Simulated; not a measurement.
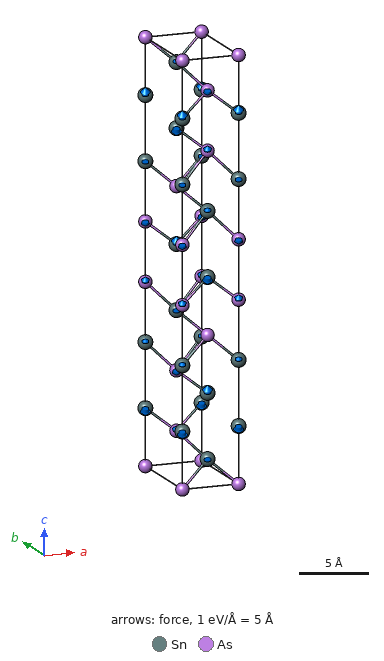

Starting geometry of a crystal of Sn4As3 (set up in R-3m) with the computed forces as blue arrows. Style: ball-and-stick. Shown: the conventional cell (3 times the calculation's cell), from a free direction. Lengths and directions refer to the drawn axes.

Computed with an electronic-structure code, DFT PBE, scalar-relativistic, plane waves, PAW.

The input:
```yaml
crystal:
  lattice:
    - [2.0937857094, 1.2088477429, 12.4055486485]
    - [-2.0937857094, 1.2088477429, 12.4055486485]
    - [0.0, -2.4176954859, 12.4055486485]
  atoms:
    - { symbol: Sn, position: [0.8649493921, 0.8649493921, 0.8649493921] }
    - { symbol: Sn, position: [0.1350506079, 0.1350506079, 0.1350506079] }
    - { symbol: Sn, position: [0.7108163199, 0.7108163199, 0.7108163199] }
    - { symbol: Sn, position: [0.2891836801, 0.2891836801, 0.2891836801] }
    - { symbol: As, position: [0.0, 0.0, 0.0] }
    - { symbol: As, position: [0.5703831885, 0.5703831885, 0.5703831885] }
    - { symbol: As, position: [0.4296168115, 0.4296168115, 0.4296168115] }
basis:
  ecutwfc: 420
kpoints:
  mp_grid: { grid: [12, 12, 12] }
hamiltonian:
  xc: pbe
scf:
  occupations: { method: gaussian, width: 0.1 }
output:
  forces: true
  stress: true
  eigenvalues: true
relax:
  adjacent_minimum: "off"
  f_tol: 0.01
  max_steps: 30
  cell: { stress_tol: 0.1, fix: [volume] }
```

Launched with:
```bash
dft run input.yaml --threads 1 --pin off --max-ram 2560MiB --backend cpu --events-out ev --progress --plain --runs-dir out
```

What follows when this structure is relaxed?

It isn't relaxed: the largest force vector, on Sn atoms, is 0.14 eV/Å. The atoms end up moving mostly along the starting forces (cosine between the two patterns 0.85). The largest moves relative to the cell, 0.031 Å, are those of Sn1 and Sn2. Sn1 goes along +c. As stays in place. The drawn cell changes at constant volume: a = b 4.188 → 4.177 Å (−0.3 %), c 37.217 → 37.404 Å (+0.5 %). Among the contacts that change: Sn1–As6 2.815 → 2.798 Å, Sn3–As7 3.100 → 3.112 Å, Sn3–As5 2.923 → 2.913 Å. The space group stays R-3m (No. 166). After 2 accepted moves (3 points after the start) the energy has fallen by 0.8 meV per atom. Largest force component: 0.14 eV/Å at the start, 0.0066 eV/Å at the end. The pressure goes from −1.53 to −1.19 GPa. The SCF was repeated once at an unchanged geometry on a basis and grid sized afresh for the cell, which shifted the energy by less than 0.05 meV per atom at most.

Cost: the PBE fixed-volume relaxation behind this (7 atoms in its input) took 7.5 min of wall time on one thread of Intel Xeon Platinum 8259CL (Skylake/Cascade Lake), with a peak memory of 1.6 GiB. The host was shared with other jobs. The program was a development build.
